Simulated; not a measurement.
# SiO2: energy landscapes

This session takes SiO2 and sets out to relax the cell, break the symmetry and see whether a relaxation comes back and disturb the structure and relax it again.

Method: DFT r2SCAN, scalar-relativistic, plane waves, PAW.

### Step 1. The structure to begin with

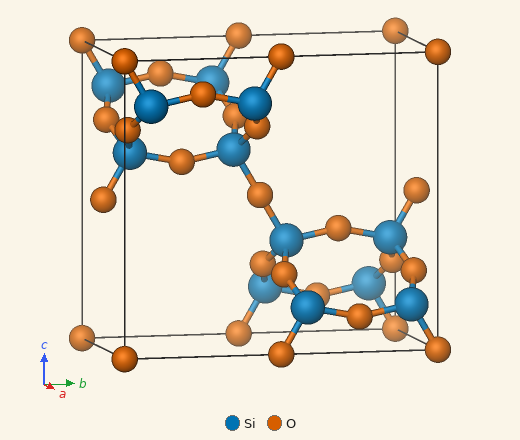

Start, viewed slightly off an axis; silicon blue, oxygen orange. Atoms on the faces are drawn again on the opposite ones. The cell drawn here is the conventional one.

Coordinates:

```
Si O
1.0
    -2.62334    4.77675    4.44167
     2.62334   -4.77675    4.44167
     2.62334    4.77675   -4.44167
Si O
4 8
Direct
  0.92955 0.84494 0.08460
  0.73966 0.15506 0.58460
  0.07045 0.15506 0.91540
  0.26034 0.84494 0.41540
  0.13069 0.88069 0.25000
  0.86931 0.11931 0.75000
  0.79318 0.50000 0.79318
  0.20682 0.00000 0.70682
  0.20682 0.50000 0.20682
  0.79318 0.00000 0.29318
  0.00000 0.00000 0.00000
  0.50000 0.00000 0.50000
```

Source of the structure: the Materials Project (structure only).

### Step 2. A first look at the start

input.yaml

```yaml
crystal:
  lattice:
    - [-2.62333646, 4.776753505, 4.441674725]
    - [2.62333646, -4.776753505, 4.441674725]
    - [2.62333646, 4.776753505, -4.441674725]
  atoms:
    - { symbol: Si, position: [0.9295488, 0.84494489, 0.08460391] }
    - { symbol: Si, position: [0.73965902, 0.15505511, 0.58460391] }
    - { symbol: Si, position: [0.0704512, 0.15505511, 0.91539609] }
    - { symbol: Si, position: [0.26034098, 0.84494489, 0.41539609] }
    - { symbol: O, position: [0.13068887, 0.88068887, 0.25] }
    - { symbol: O, position: [0.86931113, 0.11931113, 0.75] }
    - { symbol: O, position: [0.79317541, 0.5, 0.79317541] }
    - { symbol: O, position: [0.20682459, 0.0, 0.70682459] }
    - { symbol: O, position: [0.20682459, 0.5, 0.20682459] }
    - { symbol: O, position: [0.79317541, 0.0, 0.29317541] }
    - { symbol: O, position: [0.0, 0.0, 0.0] }
    - { symbol: O, position: [0.5, 0.0, 0.5] }
basis:
  ecutwfc: 500
kpoints:
  mp_grid: { grid: [4, 4, 4] }
hamiltonian:
  xc: r2scan
scf:
  occupations: { method: gaussian, width: 0.1 }
output:
  forces: true
  stress: true
  eigenvalues: true
```

Run with:

```bash
$ dft run input.yaml --threads 2 --pin off --max-ram 5120MiB --backend cpu --events-out ev --progress --plain --runs-dir out
```

Output, shortened:

```text
Warning: RAYON_NUM_THREADS=2 ignored (pool sized by the plan → 2); use --threads N
[...]
Pseudopotentials: kind: paw
Pseudopotential: Si, paw, valence charge 4, recommended cutoff 500 eV (meta_gga), Si.paw
Pseudopotential: O, paw, valence charge 6, recommended cutoff 500 eV (meta_gga), O.paw
Functional definition: r2SCAN
[...]
Crystal: 12 atoms, lattice volume = 222.635 Å³
Basis set: ecut = 500 eV, 5657 PW (Γ), exchange–correlation on 216×216×216 points (64 copies of the dense FFT grid, shifted against one another)
Bands: 44, of which v1, the nominal top of the filled ones, is band 32 counted from 1 (31 counted from 0)
Symmetry: 8 space group operations
Space group: Imma (ITA 74), of the structure as read, at distance tolerance 6.1e-5 Å
k-points: 18 of 64
[...]
SCF iter   1: F=—  HF=-7119.797903 eV  |F-HF|=—  |Δ(HF+E_count)|=         —  Δρ=5.84e-3  dr2=7.51e-2  dr2_τ=1.06e0  ethr=1.77e-3  ⟨swp⟩=7.8  Hψ=4318  notcnv=0  defer=14
[...]
SCF iter   7: F=-7120.135915 eV  HF=-7120.135915 eV  |F-HF|=5.62e-9  |Δ(HF+E_count)|=   8.14e-8  Δρ=4.10e-6  dr2=3.05e-8  dr2_τ=2.61e-9  ethr=1.56e-10  ⟨swp⟩=10.4  Hψ=4149  notcnv=0
[...]
SCF converged after 7 iterations
Free energy (F): -7120.135915 eV
[...]
E sigma→0 (E₀):  -7120.135915 eV
Fermi energy:    2.153866 eV
[...]
--- Forces (eV/Å), atoms counted from 1 ---
  atom   1  Si     0.00000000     0.04910541    -0.03431826
  atom   2  Si     0.00000000     0.04910541     0.03431826
  atom   3  Si     0.00000000    -0.04910541     0.03431826
  atom   4  Si     0.00000000    -0.04910541    -0.03431826
  atom   5  O      0.00000000     0.00000000     0.02102662
  atom   6  O      0.00000000     0.00000000    -0.02102662
  atom   7  O      0.00000000    -0.03133540    -0.00000000
  atom   8  O      0.00000000     0.03133540     0.00000000
[...]
--- Stress (GPa, compression-positive) ---
        0.045612       0.000000       0.000000
        0.000000       0.063393       0.000000
        0.000000       0.000000       0.122349
  P = ⅓ Tr σ = 0.0771 GPa (0.771 kbar)
--- Band table (eV; the first three rows and the last of 18) ---
[...]
```

It took 13 s on 2 threads of Intel Xeon Platinum 8375C at 2.90GHz (Ice Lake), shared host; peak memory 1.3 GiB.

The probe gives pressure 0.1 GPa, largest force 0.06 eV/Å, gap on this mesh 6.19 eV. The gap decides the next run's mesh: 6×6×6 points and a smearing of 0.02 eV.

### Step 3. Relaxing cell and atoms

Edit input.yaml of step 2 so:

```diff
@@ -21,3 +21,3 @@
 kpoints:
-  mp_grid: { grid: [4, 4, 4] }
+  mp_grid: { grid: [6, 6, 6] }
 hamiltonian:
@@ -25,3 +25,3 @@
 scf:
-  occupations: { method: gaussian, width: 0.1 }
+  occupations: { method: gaussian, width: 0.02 }
 output:
@@ -30 +30,6 @@
   eigenvalues: true
+relax:
+  adjacent_minimum: "off"
+  f_tol: 0.005
+  max_steps: 80
+  cell: { stress_tol: 0.05 }
```

Run with:

```bash
$ dft run input.yaml --threads 2 --pin off --max-ram 5120MiB --backend cpu --events-out ev --progress --plain --runs-dir out
```

Output, shortened:

```text
Warning: RAYON_NUM_THREADS=2 ignored (pool sized by the plan → 2); use --threads N
[...]
[... 4 set-up lines as earlier in the session ...]
[...]
Crystal: 12 atoms, lattice volume = 222.635 Å³
Basis set: ecut = 500 eV, 5657 PW (Γ), exchange–correlation on 216×216×216 points (64 copies of the dense FFT grid, shifted against one another)
Bands: 44, of which v1, the nominal top of the filled ones, is band 32 counted from 1 (31 counted from 0)
[... 2 set-up lines as earlier in the session ...]
k-points: 46 of 216
[...]
    - [2.6235464423295727, 4.775544174918008, -4.442304977817701]
  atoms:
    - { symbol: Si, position: [0.9294151579931623, 0.8448275445650241, 0.08458761342813831] }
    - { symbol: Si, position: [0.7397600688631144, 0.155172455434976, 0.5845876134281385] }
    - { symbol: Si, position: [0.07058484200683757, 0.15517245543497588, 0.9154123865718617] }
    - { symbol: Si, position: [0.2602399311368858, 0.8448275445650242, 0.41541238657186164] }
    - { symbol: O, position: [0.13070051933407834, 0.8807005193340783, 0.25] }
    - { symbol: O, position: [0.8692994806659219, 0.11929948066592164, 0.7500000000000002] }
    - { symbol: O, position: [0.7928299722533934, 0.49999999999999994, 0.7928299722533935] }
    - { symbol: O, position: [0.2071700277466066, 0.0, 0.7071700277466066] }
    - { symbol: O, position: [0.2071700277466066, 0.5, 0.2071700277466066] }
    - { symbol: O, position: [0.7928299722533935, -5.551115123125783e-17, 0.2928299722533934] }
    - { symbol: O, position: [-1.5573935878229171e-21, -1.5573935878229171e-21, 0.0] }
    - { symbol: O, position: [0.5, -1.5573935878229171e-21, 0.5] }
```

Wall time 1.7 min (2 threads of Intel Xeon Platinum 8375C at 2.90GHz (Ice Lake), shared host); peak memory 1.4 GiB.

The steps of the relaxation:

```csv
step,E - E(step 1) (eV/cell),largest force component (eV/Å),pressure (GPa),volume (Å³)
1,0.0000,0.0491,0.08,222.64
2,-0.0001,0.0350,0.05,222.67
3,-0.0003,0.0039,0.00,222.63
4,-0.0003,0.0039,0.00,222.63
```

Step 1 is the start. Step 4 repeats the geometry before it on a plane-wave basis chosen anew for that cell, so its energy need not be comparable with the rows above.

Lengths and angles in the start's conventional setting:

|  | before | after | change |
| --- | --- | --- | --- |
| a (Å) | 5.247 | 5.247 | 0.0 % |
| b (Å) | 9.554 | 9.551 | 0.0 % |
| c (Å) | 8.883 | 8.885 | 0.0 % |
| volume (Å³/atom) | 18.55 | 18.55 | 0.0 % |
| shortest distance (Å) | 1.597 | 1.598 | +0.1 % |
| space group (0.01 Å) | Imma | Imma | same |

Forces and stress were held to the start's 8 operations: a distortion of lower symmetry was not tested.

### Step 4. Zero of the scan

input.yaml

```yaml
crystal:
  lattice:
    - [-2.6235464423, 4.7755441749, 4.4423049778]
    - [2.6235464423, -4.7755441749, 4.4423049778]
    - [2.6235464423, 4.7755441749, -4.4423049778]
  atoms:
    - { symbol: Si, position: [0.929415158, 0.8448275446, 0.0845876134] }
    - { symbol: Si, position: [0.7397600689, 0.1551724554, 0.5845876134] }
    - { symbol: Si, position: [0.070584842, 0.1551724554, 0.9154123866] }
    - { symbol: Si, position: [0.2602399311, 0.8448275446, 0.4154123866] }
    - { symbol: O, position: [0.1307005193, 0.8807005193, 0.25] }
    - { symbol: O, position: [0.8692994807, 0.1192994807, 0.75] }
    - { symbol: O, position: [0.7928299723, 0.5, 0.7928299723] }
    - { symbol: O, position: [0.2071700277, 0.0, 0.7071700277] }
    - { symbol: O, position: [0.2071700277, 0.5, 0.2071700277] }
    - { symbol: O, position: [0.7928299723, 0.0, 0.2928299723] }
    - { symbol: O, position: [0.0, 0.0, 0.0] }
    - { symbol: O, position: [0.5, 0.0, 0.5] }
basis:
  ecutwfc: 500
kpoints:
  mp_grid: { grid: [6, 6, 6] }
hamiltonian:
  xc: r2scan
scf:
  occupations: { method: gaussian, width: 0.05 }
output:
  forces: true
  stress: true
  eigenvalues: true
```

Run with:

```bash
$ dft run input.yaml --threads 2 --pin off --max-ram 5120MiB --backend cpu --events-out ev --progress --plain --runs-dir out
```

Output, shortened:

```text
Warning: RAYON_NUM_THREADS=2 ignored (pool sized by the plan → 2); use --threads N
[...]
[... 4 set-up lines as earlier in the session ...]
[...]
Crystal: 12 atoms, lattice volume = 222.628 Å³
Basis set: ecut = 500 eV, 5657 PW (Γ), exchange–correlation on 216×216×216 points (64 copies of the dense FFT grid, shifted against one another)
Bands: 44, of which v1, the nominal top of the filled ones, is band 32 counted from 1 (31 counted from 0)
[... 2 set-up lines as earlier in the session ...]
k-points: 46 of 216
[...]
SCF converged after 7 iterations
Free energy (F): -7120.136215 eV
[...]
E sigma→0 (E₀):  -7120.136215 eV
Fermi energy:    2.153692 eV
[...]
--- Forces (eV/Å), atoms counted from 1 ---
  atom   1  Si     0.00000000    -0.00033824     0.00375377
  atom   2  Si     0.00000000    -0.00033824    -0.00375377
  atom   3  Si     0.00000000     0.00033824    -0.00375377
  atom   4  Si     0.00000000     0.00033824     0.00375377
  atom   5  O      0.00000000     0.00000000    -0.00388185
  atom   6  O      0.00000000     0.00000000     0.00388185
  atom   7  O      0.00000000    -0.00188417    -0.00000000
  atom   8  O      0.00000000     0.00188417    -0.00000000
[...]
--- Stress (GPa, compression-positive) ---
       -0.008864       0.000000       0.000000
        0.000000      -0.002392       0.000000
        0.000000       0.000000       0.003041
  P = ⅓ Tr σ = -0.0027 GPa (-0.027 kbar)
--- Band table (eV; the first three rows and the last of 46) ---
[...]
```

It took 26 s on 2 threads of Intel Xeon Platinum 8375C at 2.90GHz (Ice Lake), shared host; peak memory 1.4 GiB.

The reference gives a free energy of -7120.1362 eV, pressure 0.00 GPa, largest force 0.004 eV/Å and gap on the mesh 6.18 eV.

### Step 5. Breaking the symmetry

Atom 10 moved 0.30 Å. Displacements in the unstrained cell, with the mean shift removed:

```
atom  ux (Å)  uy (Å)  uz (Å)
 Si1  -0.019  -0.016   0.001
 Si2  -0.019  -0.016   0.001
 Si3  -0.019  -0.016   0.001
 Si4  -0.019  -0.016   0.001
  O5  -0.019  -0.016   0.001
  O6  -0.019  -0.016   0.001
  O7  -0.019  -0.016   0.001
  O8  -0.019  -0.016   0.001
  O9  -0.019  -0.016   0.001
 O10   0.209   0.178  -0.016
 O11  -0.019  -0.016   0.001
 O12  -0.019  -0.016   0.001
```

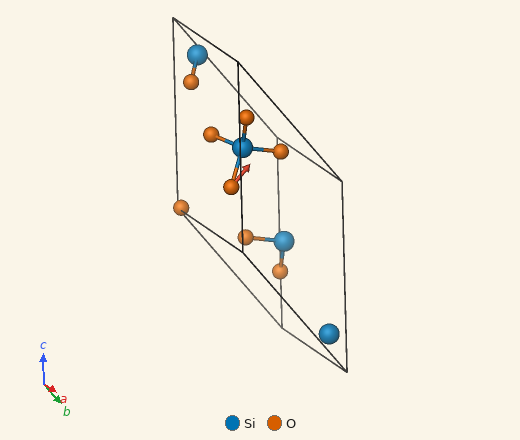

The displacements as arrows, enlarged. Each atom of the cell is drawn once.

### Step 6. The disturbed cell, one point

input.yaml

```yaml
crystal:
  lattice:
    - [-2.6235464423, 4.7755441749, 4.4423049778]
    - [2.6235464423, -4.7755441749, 4.4423049778]
    - [2.6235464423, 4.7755441749, -4.4423049778]
  atoms:
    - { symbol: Si, position: [0.9278776263, 0.8413713649, 0.0792736028] }
    - { symbol: Si, position: [0.7382225372, 0.1517162757, 0.5792736028] }
    - { symbol: Si, position: [0.0690473103, 0.1517162757, 0.9100983759] }
    - { symbol: Si, position: [0.2587023995, 0.8413713649, 0.4100983759] }
    - { symbol: O, position: [0.1291629876, 0.8772443396, 0.2446859894] }
    - { symbol: O, position: [0.867761949, 0.115843301, 0.7446859894] }
    - { symbol: O, position: [0.7912924406, 0.4965438203, 0.7875159617] }
    - { symbol: O, position: [0.205632496, -0.0034561797, 0.7018560171] }
    - { symbol: O, position: [0.205632496, 0.4965438203, 0.2018560171] }
    - { symbol: O, position: [0.8097428205, 0.0380179767, 0.3512840894] }
    - { symbol: O, position: [-0.0015375317, -0.0034561797, -0.0053140106] }
    - { symbol: O, position: [0.4984624683, -0.0034561797, 0.4946859894] }
basis:
  ecutwfc: 500
kpoints:
  mp_grid: { grid: [6, 6, 6] }
hamiltonian:
  xc: r2scan
scf:
  occupations: { method: gaussian, width: 0.05 }
output:
  forces: true
  stress: true
  eigenvalues: true
```

Run with:

```bash
$ dft run input.yaml --threads 2 --pin off --max-ram 5120MiB --backend cpu --events-out ev --progress --plain --runs-dir out
```

Output, shortened:

```text
Warning: RAYON_NUM_THREADS=2 ignored (pool sized by the plan → 2); use --threads N
[...]
[... 4 set-up lines as earlier in the session ...]
[...]
Crystal: 12 atoms, lattice volume = 222.628 Å³
Basis set: ecut = 500 eV, 5657 PW (Γ), exchange–correlation on 216×216×216 points (64 copies of the dense FFT grid, shifted against one another)
Bands: 44, of which v1, the nominal top of the filled ones, is band 32 counted from 1 (31 counted from 0)
Symmetry: 1 space group operations
Space group: P1 (ITA 1), of the structure as read, at distance tolerance 6.1e-5 Å
k-points: 112 of 216 (time reversal used)
[...]
SCF converged after 7 iterations
Free energy (F): -7118.249412 eV
[...]
E sigma→0 (E₀):  -7118.249412 eV
Fermi energy:    2.136498 eV
[...]
--- Forces (eV/Å), atoms counted from 1 ---
  atom   1  Si     1.64477846     0.27258295    -0.98721117
  atom   2  Si    10.51772640     2.61030219    -8.09067595
  atom   3  Si     0.06893173    -0.78859800     0.19689081
  atom   4  Si     0.01183172     0.18197300     0.07193145
  atom   5  O     -0.02442936    -0.26558422    -0.00572000
  atom   6  O      0.63552661     1.15369515    -0.60727430
  atom   7  O      2.13587812    -0.25387827     0.22125658
  atom   8  O      0.01496299     0.07608535    -0.06590845
[...]
--- Stress (GPa, compression-positive) ---
        6.567098       2.164308      -5.316903
        2.164313       1.127931      -2.175759
       -5.316899      -2.175756       4.387367
  P = ⅓ Tr σ = 4.0275 GPa (40.275 kbar)
--- Band table (eV; the first three rows and the last of 112) ---
[...]
```

It took 82 s on 2 threads of Intel Xeon Platinum 8375C at 2.90GHz (Ice Lake), shared host; peak memory 1.6 GiB.

[end of part 1 of 2]
